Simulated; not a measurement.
System: CrAgO₂, space group R-3m (No. 166).

Structure:
```yaml
crystal:
  lattice:
    - [1.49477, 0.86300, 6.18412]
    - [-1.49477, 0.86300, 6.18412]
    - [0.00000, -1.72601, 6.18412]
  atoms:
    - { symbol: Cr, position: [0.50000, 0.50000, 0.50000] }
    - { symbol: Ag, position: [0.00000, 0.00000, 0.00000] }
    - { symbol: O, position: [0.11322, 0.11322, 0.11322] }
    - { symbol: O, position: [0.88678, 0.88678, 0.88678] }
```

Method: plane-wave density functional theory, PAW datasets, Gaussian smearing 0.05 eV: magnetic starts at the geometry given; energies counted from the first row's state on a like mesh; signs (u up, d down) over the magnetic atoms in order. Level: r2SCAN, collinear spin.

```
            setting     value
            PAW set    soft_2
        wave cutoff    500 eV
k mesh of first row  14×14×14
```

Key: 1 = ferromagnetic (signs u); 2 = no spin polarisation; 3 = small parallel starting moments (signs u).

Describe the result: the energy relative to the first start of each magnetic start.

Among these starts the lowest are no. 1 and no. 3, which are equal within what the calculation resolves; no. 2 is 587 meV/atom higher.

| magnetic start | energy relative to the first start (meV/atom) | largest moment (μB) | pressure (GPa) | gap on the k mesh (eV) |
| --- | --- | --- | --- | --- |
| no. 1 | 0 | 2.441 | 0.09 | 1.248 |
| no. 2 | 587 | 0.000 | −7.63 | 0.000 |
| no. 3 | 0 | 2.441 | 0.09 | 1.248 |

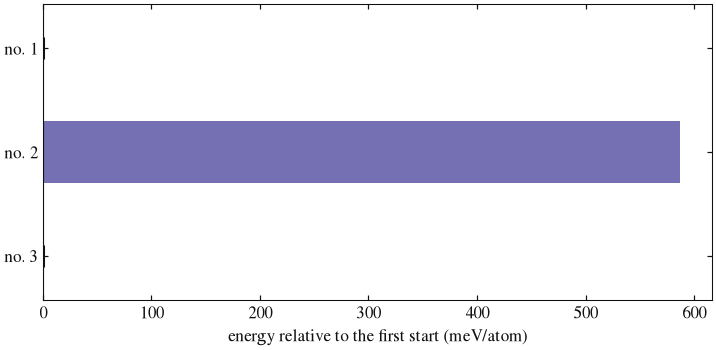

Wall times with 4 atoms in the input, where recorded: r2SCAN single point (2 runs), 9.9 to 44 s each; r2SCAN fixed-volume relaxation, 86 s. They ran on 4 threads of Intel Xeon Platinum 8375C (Ice Lake). Launch command: `dft run input.yaml --threads 4 --pin off --max-ram 7168MiB --backend cpu --events-out ev --progress --plain --runs-dir out`. Each time covers all that its run computed. The hosts were shared, and the program was a development build.
